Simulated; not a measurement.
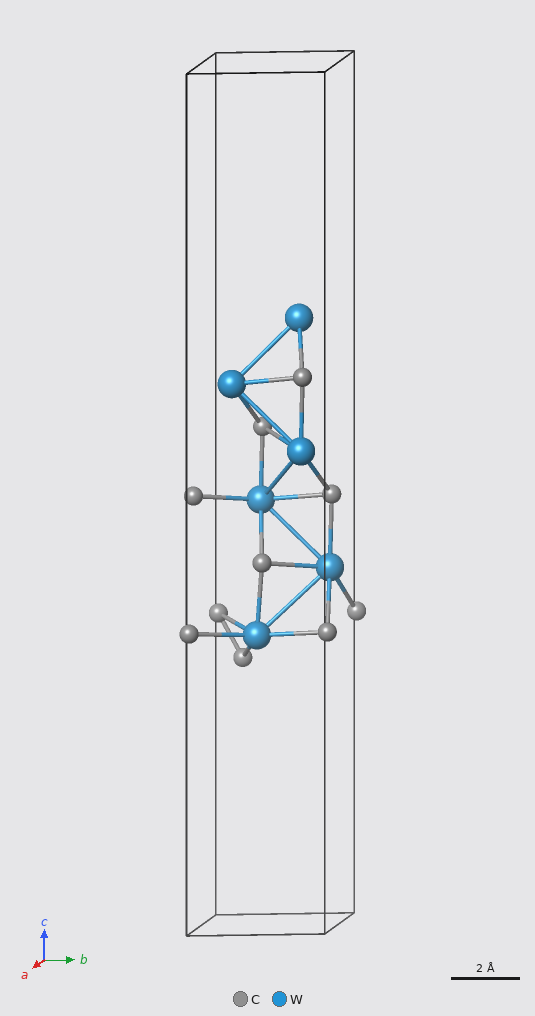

Structure drawing (ball-and-stick), viewed slightly off an axis. The box is the simulation cell; atoms on or close to its faces, edges and corners are drawn wherever they repeat. Cell: a = 2.922 Å, b = 4.080 Å, c = 26.033 Å, α = 90.00°, β = 90.00°, γ = 110.98°.

What structure is drawn here?

Formula: WC. It has 12 atoms to the cell (6 W, 6 C). The coordination, counted out to bonding distance, is W 7 to 14 (mean 12.2) and C 3 to 6 (mean 5.5).

The initial geometry was a structure based on an entry of the Crystallography Open Database, from which, or from its relaxed cell, a slab was cut. The atoms were relaxed in a fixed cell with DFT PBE, scalar-relativistic, plane waves, PAW.

A run of the PBE relaxation behind this (12 atoms in its input) took 35 min of wall time on one thread of Intel Xeon Platinum 8488C (Sapphire Rapids), with a peak memory of 1.1 GiB. The host was shared with other jobs. The program was a development build.
